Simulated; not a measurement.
The coordinates of a crystal:

```xyz
3
Lattice="3.5652 0.0000 0.0000 -1.7826 3.0876 0.0000 0.0000 0.0000 5.0713" Properties=species:S:1:pos:R:3 pbc="T T T"
Pt    0.0000    0.0000    0.0000
S     0.0000    2.0584    1.2018
S     1.7826    1.0292    3.8694
```

Interpret the file: composition, symmetry and coordination.

The structure is one of PtS$_{2}$. The lattice is primitive hexagonal and the space group P-3m1 (No. 164). It belongs to the family called cadmium iodide (CdI₂, 1T) type. Atoms per cell: 3 (1 Pt, 2 S). Each Pt is bonded to six S in a distorted octahedral arrangement at 2.38 Å. The S atoms are each bonded to three Pt in a trigonal pyramidal arrangement at 2.38 Å. The contacts within bonding distance build PtS2 layers parallel to (001).

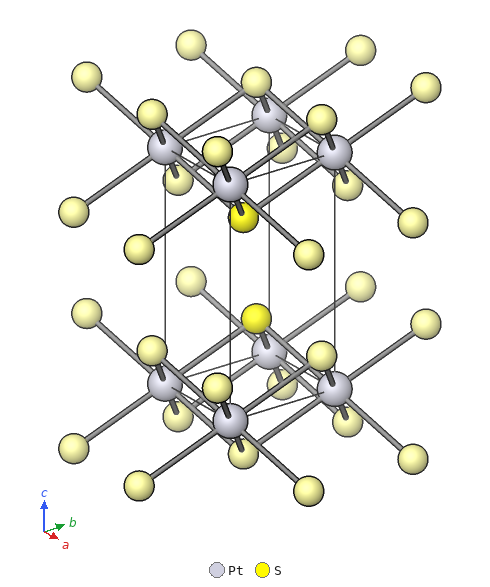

The crystal in a ball-and-stick representation, seen slightly off an axis. Atoms at the boundary of the conventional unit cell (the box) are drawn once for each face, edge or corner they touch. The first bonded neighbours in the surrounding cells are also shown, in fainter colours.

The structure was taken from a structure based on an entry of the Crystallography Open Database. It was relaxed at fixed volume with the program, DFT PBEsol, scalar-relativistic, plane waves, PAW.

Cost: the PBEsol fixed-volume relaxation behind this (3 atoms in its input) needed 32 s of wall time on one thread of Intel Xeon Platinum 8488C (Sapphire Rapids), with a peak memory of 0.45 GiB. Launch command: `dft run input.yaml --threads 1 --pin off --max-ram 2560MiB --backend cpu --events-out ev --progress --plain --runs-dir out`. The host was shared, and the program was a development build.
